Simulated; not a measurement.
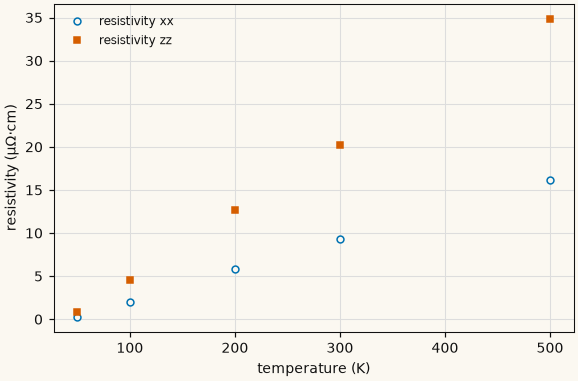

The plot gives the computed resistivity xx and resistivity zz against temperature for NbPd₂, space group Immm (No. 71).

The given structure:
```yaml
crystal:
  lattice:
    - [-1.42553, 1.97515, 4.23267]
    - [1.42553, -1.97515, 4.23267]
    - [1.42553, 1.97515, -4.23267]
  atoms:
    - { symbol: Nb, position: [0.00000, 0.00000, 0.00000] }
    - { symbol: Pd, position: [0.66590, 0.66590, 0.00000] }
    - { symbol: Pd, position: [0.33410, 0.33410, 0.00000] }
```

Computed with an electronic-structure code: plane-wave density functional theory, PAW datasets, Methfessel-Paxton smearing 0.2 eV: resistivity and Hall coefficient from the Boltzmann equation with scattering by harmonic phonons alone, displaced supercell. Level: PBE, no spin polarisation.

- PAW set: soft_2
- wave cutoff: 420 eV
- k mesh: 14×14×14
- supercell: (2, 2, 2)
- fine mesh: 28×28×28

Read off the course of the resistivity xx.

Answer. It rises from 0.3 μΩ·cm at temperature 50 K to 16.2 μΩ·cm at 500 K.

How does the resistivity zz vary with temperature?

Answer. It rises from 0.8 μΩ·cm at temperature 50 K to 34.8 μΩ·cm at 500 K.

What does the calculation give for the transport lambda xx?

Answer. 0.414.

What does the calculation give for the transport lambda zz?

Answer. 0.331.

What does the calculation give for the plasma energy xx?

Answer. 6.77 eV.

Note: not converged in the fine mesh; small supercell, couplings not converged in it.

The PBE phonon run behind this took 23 min of wall time on 8 threads of AMD EPYC 7B13 (Zen 3), with a peak memory of 11 GiB. Command: `dft run input.yaml --threads 8 --pin off --max-ram 15360MiB --backend cpu --events-out ev --progress --plain --runs-dir out`. The host was shared with other jobs. The program was a development build.
